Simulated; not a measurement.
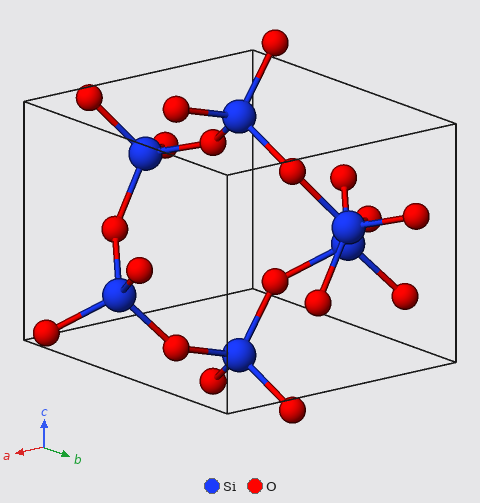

SiO2, space group P3_221 (No. 154), a = 4.920 Å, b = 4.920 Å, c = 5.415 Å, α = 90.00°, β = 90.00°, γ = 120.00°

| site | Wyckoff | x | y | z |
| --- | --- | --- | --- | --- |
| Si | 3a | 0.4689 | 0.0000 | 0.6667 |
| O | 6c | 0.4131 | 0.2692 | 0.7845 |

Source: coordinates from a relaxation with DFT, r2SCAN, plane waves, PAW.

**How is the cell volume shared among the sites in a plain Voronoi partition?**

```json
{"site": "Si", "faces above 1 % of the sphere": "4", "volume (Å³)": "7.17", "solid angle by neighbour (%)": "O 100"}
{"site": "O", "faces above 1 % of the sphere": "14", "volume (Å³)": "15.33", "solid angle by neighbour (%)": "O 50 Si 50"}
```

Weighted by multiplicity the volumes add up to the cell volume, 113.5 Å³.

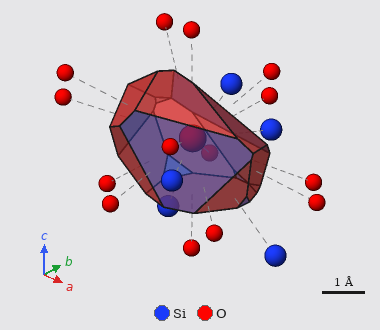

The computed Voronoi cell of O, with the neighbours that bound it.

The r2SCAN relaxation behind this (9 atoms in its input) took 18 s on 4 threads of Intel Xeon Platinum 8488C (Sapphire Rapids), with a peak memory of 0.71 GiB. The host was shared with other jobs. The program was a development build.
